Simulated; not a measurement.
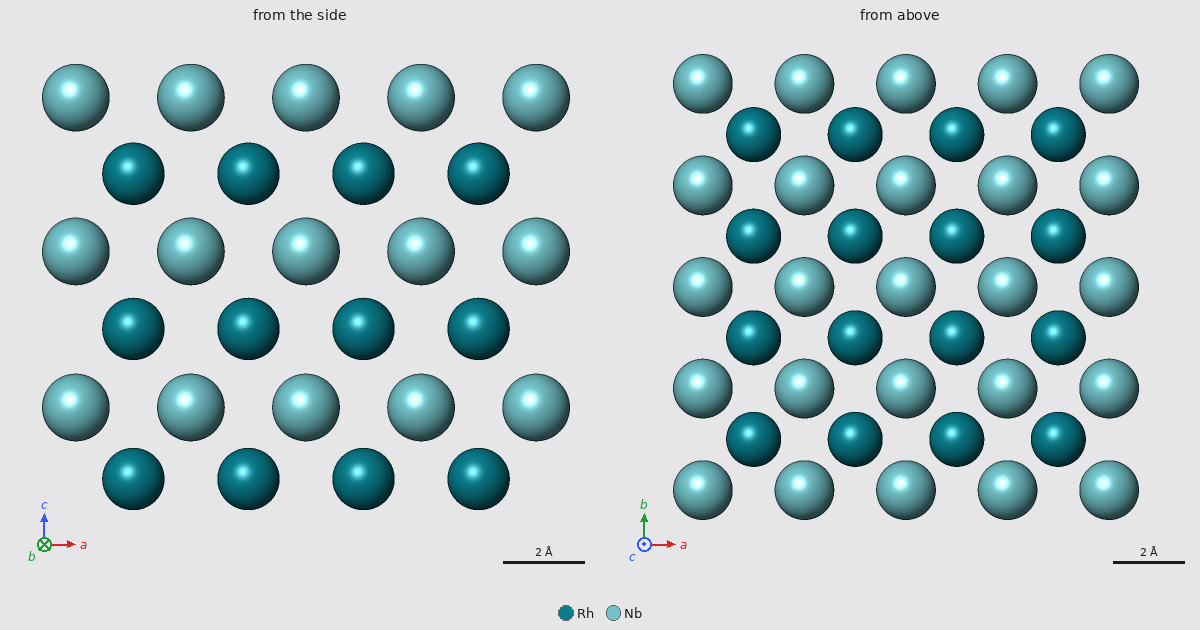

A spheres-only picture of a periodic slab, seen from the side and from above. The surface normal points up in side views; the vacuum is left out. 4×4 cells are drawn in the plane, with atoms at the edges repeated.

The cell holds 3 Nb, 3 Rh. The slab was cut from bulk NbRh (P4/mmm).

### Give the termination of both faces.

The top face ends in Nb, the bottom face in Rh. The faces differ, so the slab can carry a dipole.

### What height do the atoms span?

About 9 Å from the lowest to the highest atom.

### Write the layer sequence, upper face first.

Six planes: Nb / Rh / Nb / Rh / Nb / Rh.

### Along which plane was the crystal cut?

(0 0 1).

Results below were computed with an electronic-structure code, DFT PBE, scalar-relativistic, plane waves, PAW; the settings were a cutoff energy of 420 eV, Brillouin-zone sampling on a 12×12×1 mesh, Gaussian smearing of 0.1 eV, no spin polarisation.

### What work functions does the calculation give?

4.59 eV at the top and 4.42 eV at the bottom.

Origin of the cell: a structure as deposited in the Crystallography Open Database, from which, or from its relaxed cell, a slab was cut. The atoms were relaxed in a fixed cell with DFT PBE, scalar-relativistic, plane waves, PAW.

Run time: the PBE relaxation behind this (6 atoms in its input) took 2.6 min (wall time) on one thread (processor not recorded). Command: `dft run input.yaml --threads 1 --pin off --max-ram 3072MiB --backend cpu --events-out ev --progress --plain --runs-dir out`. The program was a development build.
